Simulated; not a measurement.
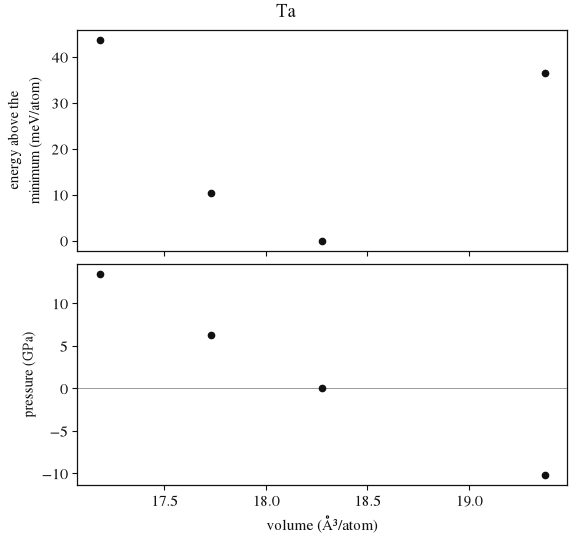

The picture above shows the energy above the minimum and pressure against volume for Ta, space group Im-3m (No. 229).

Cell as given: a = 2.874 Å, b = 2.874 Å, c = 2.874 Å, α = 109.47°, β = 109.47°, γ = 109.47°; 1 atom.

How it was computed, with an electronic-structure code: third-order Birch-Murnaghan fit to density functional energies at scaled volumes of the given relaxed cell, shape and atoms relaxed at each volume (as far as symmetry leaves them free); energies count from the fitted minimum; plane waves with PAW datasets, Γ-centred k mesh. Level: PBE, no spin polarisation.

wave cutoff 420 eV; k mesh 18×18×18; occupations Gaussian; smearing width 0.1 eV.

The point at volume 18.825 Å³/atom is left out of the plot. What does the calculation give there?

| volume (Å³/atom) | energy above the minimum (meV/atom) | pressure (GPa) |
| --- | --- | --- |
| 18.825 | 9.6 | −5.43 |

Time and hardware: 5 of the runs behind this took 1 to 12 s of wall time each (median 1.1 s), on one thread of Arm Neoverse V1 or Intel Xeon 6975P-C (Granite Rapids). The hosts were shared with other jobs. The program was a development build.
